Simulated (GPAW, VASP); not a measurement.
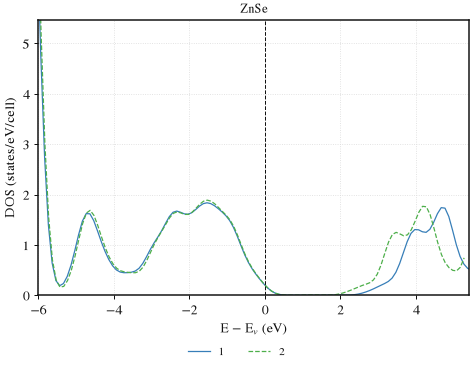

Total densities of states of zincblende ZnSe, space group F-43m, 2 atoms in the primitive cell (cubic a = 5.668 Å), by two methods on the same cell. The DOS curves are built from the levels of the k mesh with Gaussians 0.55 eV wide, which also blur the band edges; ripples of that width can come from the mesh. Each is counted from its own valence-band top.

> Which curve is which? The methods: PW91 (VASP), r2SCAN (GPAW).

1 is r2SCAN (GPAW); 2 is PW91 (VASP). r2SCAN (GPAW) gives a gap of 1.87 eV and PW91 (VASP) gives a gap of 1.28 eV.

Settings. r2SCAN (GPAW): GPAW PAW data sets (gpaw-data 1.2.1), no spin polarisation, no spin-orbit coupling, 8×8×8 k mesh, 600 eV cutoff, Fermi-Dirac smearing of 0.05 eV (GPAW). PW91 (VASP): VASP PAW PBE potentials, release 64 (Se, Zn), no spin polarisation, no spin-orbit coupling, 8×8×8 k mesh, 520 eV cutoff, Fermi-Dirac smearing of 0.05 eV (VASP).

Gaps are the smallest over all k points computed. The two runs differ in program as well. The PAW data sets were made with another functional. Spin-orbit coupling is left out, which matters for Se. LDA, GGA and most meta-GGA functionals understate gaps.

Wall times: r2SCAN band structure in GPAW, 4 min on one thread of Intel Xeon Platinum 8259CL (Skylake/Cascade Lake). The times give a sense of scale, and aren't a controlled comparison. The hosts were shared, so the times are rough.
